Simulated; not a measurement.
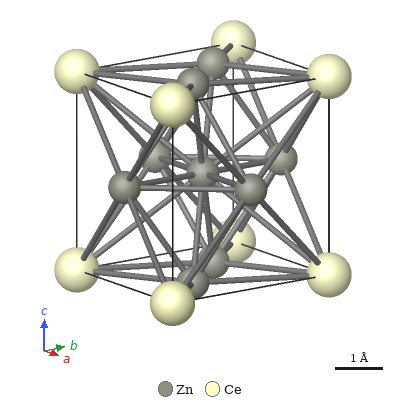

Ball-and-stick drawing of the structure, looking slightly off an axis. One conventional unit cell is outlined, and atoms on its boundary appear in each equivalent place.

Cell: a = 5.47 Å, b = 5.47 Å, c = 4.31 Å, α = 90.00°, β = 90.00°, γ = 120.00°.

Question: Find the formula by counting the atoms in the cell.

Answer: CeZn₅. The cell holds 1 Ce, 5 Zn, counting shared atoms by their share.

Question: What space-group symmetry does the structure have?

Answer: P6/mmm (No. 191), with Zn on 3g, Ce on 1a and Zn on 2c.

Question: What structure family is shown?

Answer: CaCu₅ type.

Shown is a structure as deposited in the Crystallography Open Database, scaled to 103.0 % of the listed volume, as it stood before any relaxation. It went into a calculation with the program.

Cost: the run behind this (12 atoms in its input) took 4.7 min of wall time on 2 threads (processor not recorded). The program was a development build.
